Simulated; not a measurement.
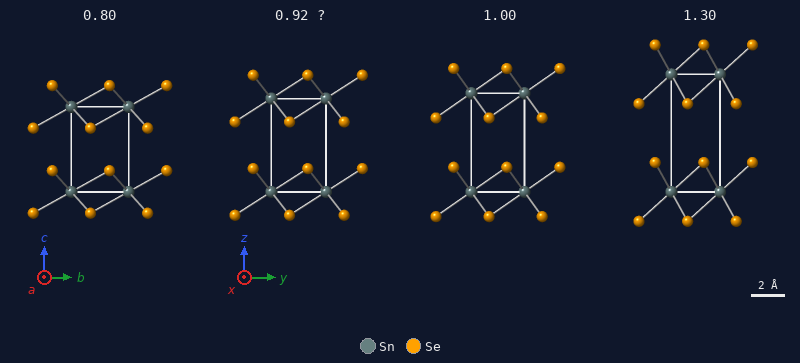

Energy scan for crystalline SnSe2 (P-3m1), in which the ratio of the cell's length along z to its lengths across, counted as 1 for the reference, is changed at fixed volume (a c/a path), with the atoms kept at their fractional coordinates. x, y and z are the Cartesian axes of the input. Style: ball-and-stick. Shown: the cell of the calculation, along the a axis.

All numbers below come from an electronic-structure code, DFT r2SCAN, scalar-relativistic, plane waves, PAW. (plane-wave cutoff 500 eV; k-point mesh 12 × 12 × 6; occupations gaussian; smearing width 0.05 eV; no spin polarisation). Energies (free energies at the smearing named) are counted from the cell as listed in its source, which wasn't relaxed.

| axial ratio over its reference value | E − E(ref) (meV/atom) |
| --- | --- |
| 0.80 | 143.5 |
| 0.85 | 91.0 |
| 0.92 | ? |
| 0.96 | 11.2 |
| 1.00 | 0.0 |
| 1.05 | 2.1 |
| 1.10 | 23.3 |
| 1.20 | 124.1 |
| 1.30 | 295.2 |

Fill in the missing row.

Answer. A straight line between the two neighbours gives 40.2 meV/atom. A cubic through the four nearest rows (0.80, 0.85, 0.96, 1.00) gives, with Lagrange weights, (−0.1400)(143.5) + (0.4655)(91.0) + (0.9545)(11.2) + (−0.2800)(0.0) = 33.0 meV/atom. The calculation gives 32.7 meV/atom, so the cubic is 0.3 meV/atom too high and the straight line 7.5 meV/atom too high, as the curve bends upwards here.

The whole profile:

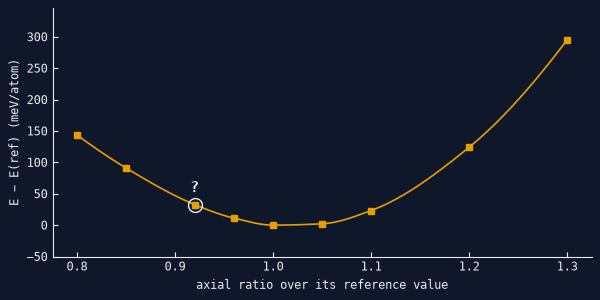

Limits of the set-up: without a dispersion correction the spacing of layers or molecules that only dispersion holds together is unreliable.

Timing: 9 of the runs behind this (r2SCAN single point; inputs of 3 atoms) needed 10 to 14 s of wall time each (median 12 s), on one thread of Intel Xeon 6975P-C (Granite Rapids). Launch command: `dft run input.yaml --threads 1 --pin off --max-ram 2560MiB --backend cpu --events-out ev --progress --plain --runs-dir out`. The hosts were shared, and the program was a development build.
